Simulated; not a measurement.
Convergence test: the plane-wave cutoff (density cutoff scaled with it) is varied and all else is held.
System: SiO2 (I-42d, 6 atoms in the cell).
Method: DFT r2SCAN, scalar-relativistic, plane waves, PAW; 8×8×8 k-mesh, Gaussian smearing of 0.02 eV.
ΔE is the free energy less its value at the largest setting, 850 eV.
Dashed lines or grey bands mark the tolerance: 1 meV/atom and 0.1 GPa.
On logarithmic panels, open markers lie below the reference value and filled ones above.
The pressure holds the program's Pulay correction for the finite basis; without it, low cutoffs would be much further off.
The atoms sit off their equilibrium sites.
Values: 150 eV, 200 eV, 250 eV, 300 eV, 350 eV, 380 eV, 460 eV, 500 eV, 520 eV, 600 eV, 700 eV and 850 eV.

> How do the results converge (to 1 meV/atom and 0.1 GPa)?

The free energy is within 1 meV/atom of the largest setting's value from 700 eV on. It is off by 13000 meV/atom at 150 eV, 18 meV/atom at 380 eV and 1.3 meV/atom at 600 eV (always above it). The pressure is within 0.1 GPa of the largest setting's value from 300 eV on. It is off by 17 GPa at 150 eV, 4.3 GPa at 200 eV and 2.8 GPa at 250 eV. The smaller bases give higher energies, which fall towards the limit as the basis grows.

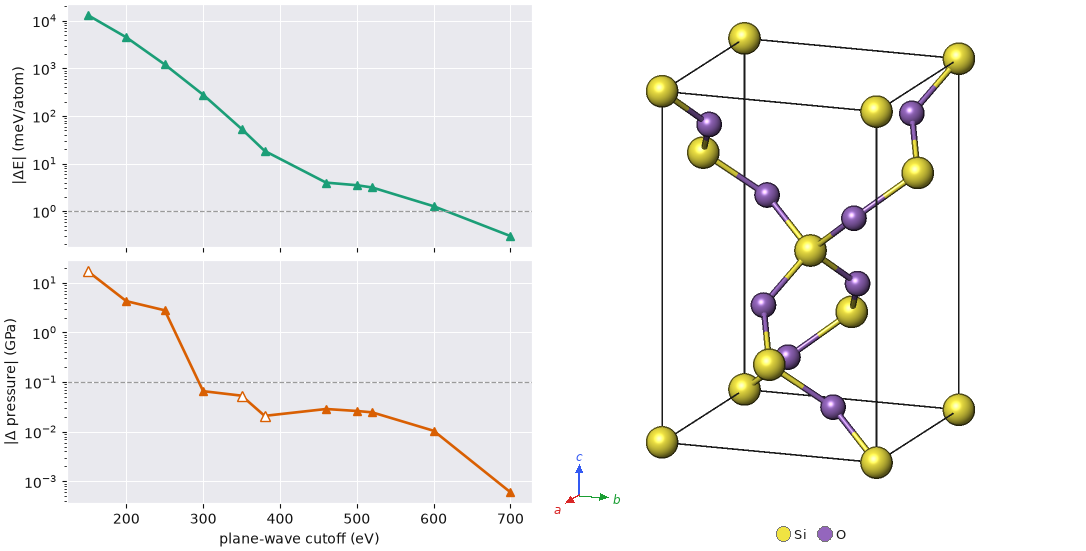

Beside the plot: the structure in its conventional cell.

Time and hardware: 12 timed runs behind this (r2SCAN single point; inputs of 6 atoms) took 4.2 to 25 s of wall time each (median 11 s), on one thread of Intel Xeon Platinum 8375C (Ice Lake) or Intel Xeon Platinum 8488C (Sapphire Rapids). Launch command: `dft run input.yaml --threads 1 --pin off --max-ram 2560MiB --backend cpu --events-out ev --progress --plain --runs-dir out`. The hosts were shared, and the program was a development build.
